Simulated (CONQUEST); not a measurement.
## Energy of C along an even scaling of the cell

System: C (Fd-3m, 4 atoms in the cell).
Method: Kohn-Sham DFT of a periodic cell, PBEsol, PseudoDojo NC PBEsol, no spin polarisation (CONQUEST 1.3).

The 7 runs differ only in the geometry, by an even scaling of the cell at fixed fractional positions. The structure derives from an entry of the Crystallography Open Database.

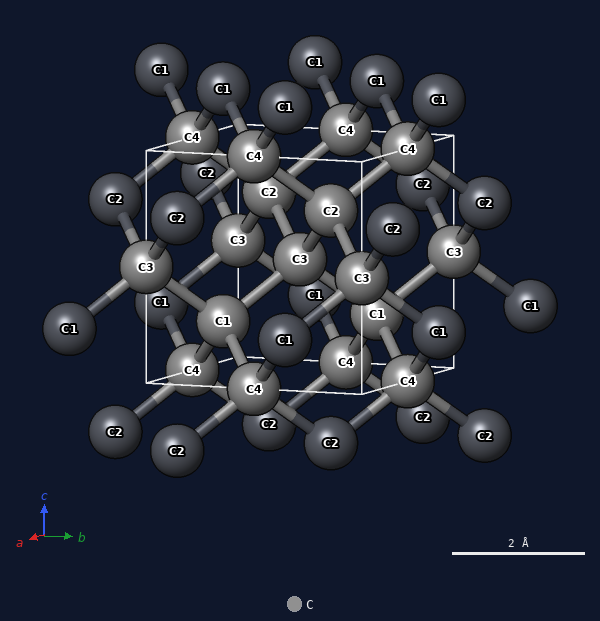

Figure 1. The structure of run 4 (ball-and-stick view of the cell 2 times as large as that of the calculation, set on its symmetry axes, seen slightly off an axis; neighbours outside the cell are drawn fainter; atoms are numbered from 1 in the order of the input).

## Input of run 4
```
IO.Title C
IO.Coordinates coords.dat
IO.FractionalAtomicCoords T
IO.Iprint 2
IO.Iprint_init 1
General.NumberOfSpecies 1
General.PseudopotentialType hamann
AtomMove.TypeOfRun static
AtomMove.FullStress T
Grid.PointsAlongX 24
Grid.PointsAlongY 24
Grid.PointsAlongZ 36
DM.SolutionMethod diagon
Diag.MPMesh T
Diag.GammaCentred T
Diag.MPMeshX 9
Diag.MPMeshY 9
Diag.MPMeshZ 6
Diag.kT 0.00183747
minE.SCTolerance 1e-6
SC.MaxIters 100
IO.AtomChargeOutput T
%block ChemicalSpeciesLabel
1 12.010 C
%endblock
```

Command:
```bash
Conquest
```

Lattice vectors (Å) and fractional positions of run 4:
```
   2.522066    0.000000    0.000000
   0.000000    2.522066    0.000000
   0.000000    0.000000    3.566740
C   0.000000  0.500000  0.250000
C   0.500000  0.000000  0.750000
C   0.000000  0.000000  0.500000
C   0.500000  0.500000  0.000000
```

Run 5 has the same physical settings and fractional positions; its lattice vectors (Å) are:
```
   2.538769    0.000000    0.000000
   0.000000    2.538769    0.000000
   0.000000    0.000000    3.590361
```

## Results, with one run withheld

```csv
run,volume per atom (Å³),"free energy per atom, from the lowest run given (meV)",pressure (GPa),gap on the mesh (eV)
1,5.332,36.47,34.05,4.34
2,5.445,16.79,21.98,4.28
3,5.558,5.00,11.70,4.22
4,5.672,0.00,2.62,4.17
5,5.785,?,?,?
6,5.899,8.96,−14.50,4.07
7,6.012,21.73,−21.34,4.02
```

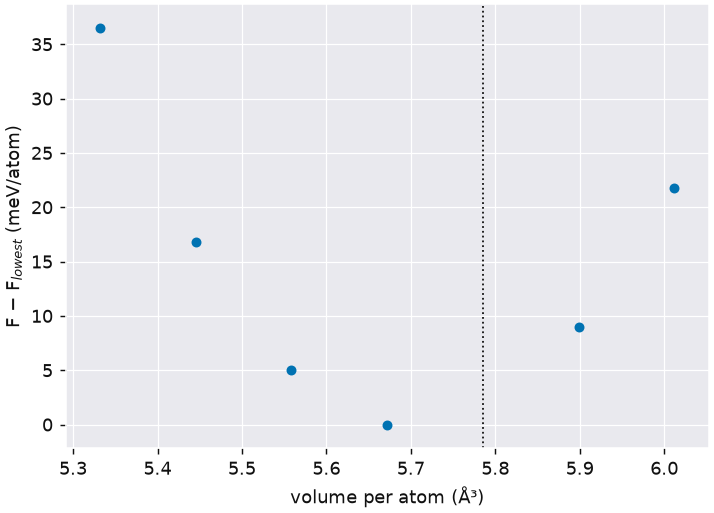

Figure 2. Free energy per atom of the runs given; the dotted line marks run 5.

Fit the runs given and predict run 5.

A cubic polynomial in V^(−2/3) (the Birch–Murnaghan form), fitted to the 6 runs given, misses them by at most 0.07 meV per atom. With x = V^(−2/3) − 0.31544 Å⁻², it reads F = 0.57788 + 745.76 x + 1.8111e+05 x² − 1.218e+05 x³ (meV per atom). At run 5 it gives 1.53 meV per atom, and the run itself gives 1.51. The slope of the fit gives a pressure −dF/dV of −6.43 GPa there, and the run prints −6.59 GPa. The two needn't agree exactly: the fit is approximate, and the printed stress carries an error of its own. The fit has its minimum at 5.700 Å³ per atom, where V d²F/dV² gives 446 GPa: the bulk modulus at this level, since symmetry fixes the shape and the positions. The gap on the mesh goes, without turning, from 4.34 eV in run 1 to 4.02 eV in run 7; run 5 has 4.12 eV. These are gaps of this functional on this mesh, which can miss the band edges; they aren't the measured gap.

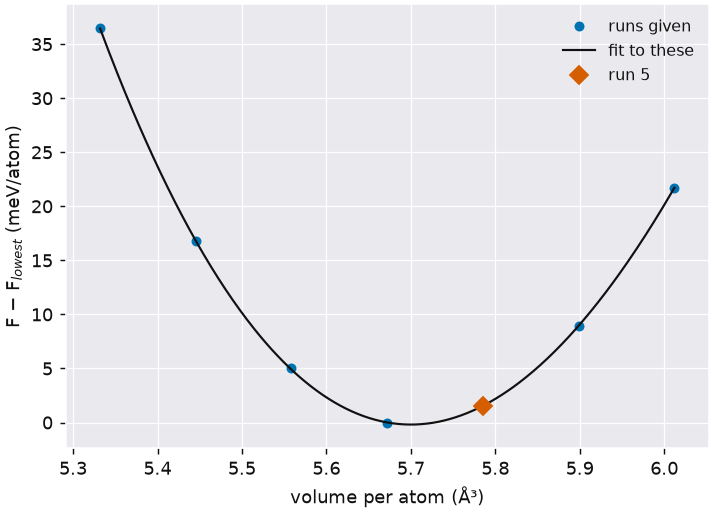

Figure 3. The fit and the withheld run.

## Some lines of the output (run 5)
```
[...]
      Using Fermi-Dirac smearing
          DFT Total Energy                 :       -23.987542095389411 Ha
          DFT Total Energy                 :       -23.995777221104351 Ha
          DFT Total Energy                 :       -23.996943840275993 Ha
          DFT Total Energy                 :       -23.996946488748531 Ha
          DFT Total Energy                 :       -23.996946569769868 Ha
          DFT Total Energy                 :       -23.996946595262923 Ha
      |* DFT total energy        =       -23.996946595262923 Ha
    force: Average pressure:     -6.58636811 GPa
```

Notes: With a small basis of atomic orbitals these values can differ much from converged plane-wave results.

Cost: 7 timed runs behind this (PBEsol equation of state) took 64 to 75 s of wall time each (median 74 s), on one thread of AMD EPYC 9R45 (Zen 5). The hosts were shared with other jobs.
